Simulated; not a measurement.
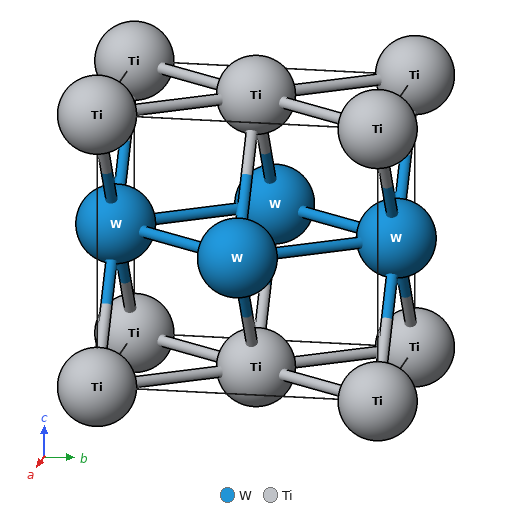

System: TiW, space group Cmmm (No. 65). The picture shows the conventional cell.

The given structure:
```yaml
crystal:
  lattice:
    - [1.59373, -2.25463, 0.00000]
    - [1.59373, 2.25463, 0.00000]
    - [0.00000, 0.00000, 4.46812]
  atoms:
    - { symbol: W, position: [0.50000, 0.50000, 0.50000] }
    - { symbol: Ti, position: [0.00000, 0.00000, 0.00000] }
```

Method: plane-wave DFT, no spin polarisation; energies at scaled volumes of the given cell, shape and fractions fixed, counted from the fit's minimum, third-order Birch-Murnaghan fit. Level: HSE06.

- k mesh: 6×6×4
- occupations: Fermi–Dirac
- smearing width: 0.05 eV
- potentials: built-in PAW
- wave cutoff: 420 eV
- density cutoff: 1680 eV

Describe the result: the energy and pressure against volume. The volume takes the values 15.09, 15.41, 15.73, 16.06, 16.38, 16.70, 17.02 Å³/atom.

A third-order Birch–Murnaghan fit gives V0 = 16.00 Å³/atom, B0 = 217 GPa and B′ = 3.8. The energy is 38.48 meV/atom at volume 15.09 Å³/atom and 39.51 meV/atom at 17.02 Å³/atom; the lowest computed point is at volume 16.06 Å³/atom (0.10 meV/atom), and no other minimum shows. The pressure falls from 14.14 GPa at volume 15.09 Å³/atom to −11.84 GPa at 17.02 Å³/atom, and changes sign near 16.00 Å³/atom.

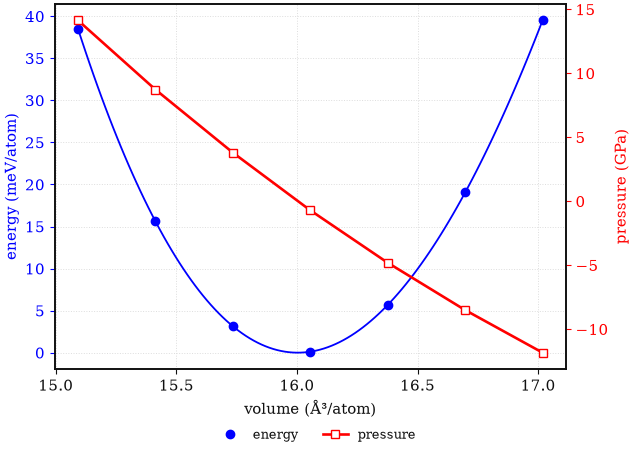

Note: coarse k mesh; the atomic fractions, and in a volume scan the shape, are frozen while scaling, which makes layered, chain and framework solids too stiff.

The HSE06 equation of state behind this (2 atoms in its input) took 3.2 min (wall time) on 2 threads of AMD EPYC 7R13 (Zen 3). The host was shared with other jobs. The program was a development build.
